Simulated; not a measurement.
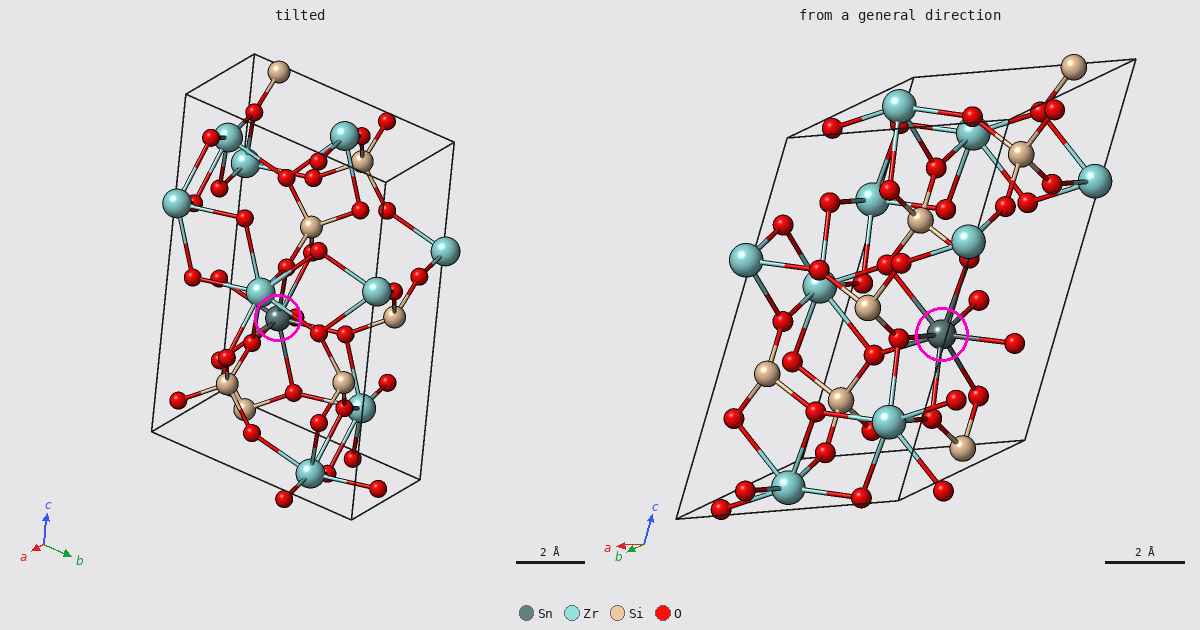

We look at a ball-and-stick model of the crystal slightly off an axis and from a general direction. The supercell is drawn as a box. The host is ZrSiO4, in a cell of 36 sites, and the cell is neutral. A ring marks the defect's site.

Which defect is modelled here, and what are its neighbours?

Tin on a zirconium site (a substitutional impurity). It is bonded to eight O at about 2.1 to 2.3 Å. Not all metal-metal contacts are counted.

The atoms were relaxed in the host's cell with DFT PBEsol, scalar-relativistic, plane waves, PAW.

The PBEsol relaxation behind this (36 atoms in its input) took 16 s (wall time) on 8 threads of Arm Neoverse V1, with a peak memory of 1.5 GiB. The machine was shared, and the program was a development build.
